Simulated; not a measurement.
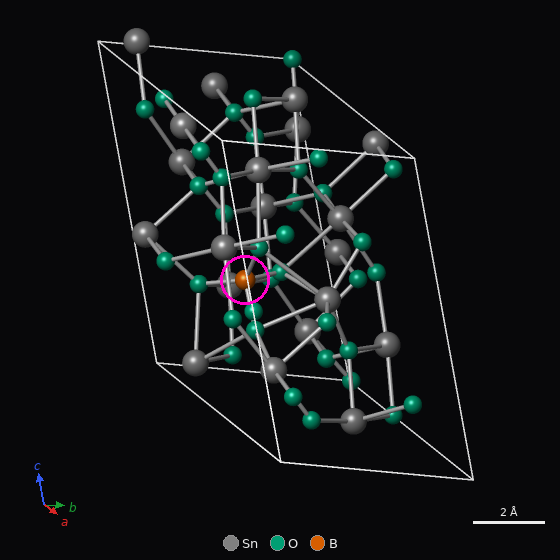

A ball-and-stick rendering, viewed slightly off an axis. The parallelepiped is the supercell. The host is SnO2, in a cell of 48 sites, and the cell carries a charge of +3. A ring marks the defect's site.

**Spot the defect.**

An interstitial boron atom. It is bonded to four O in a distorted tetrahedral arrangement at about 1.5 to 1.6 Å.

The atoms were relaxed in the host's cell with the program, DFT PBE, scalar-relativistic, plane waves, PAW.

Run time: the PBE relaxation behind this (49 atoms in its input) took 85 s (wall time) on 4 threads (processor not recorded). The program was a development build.
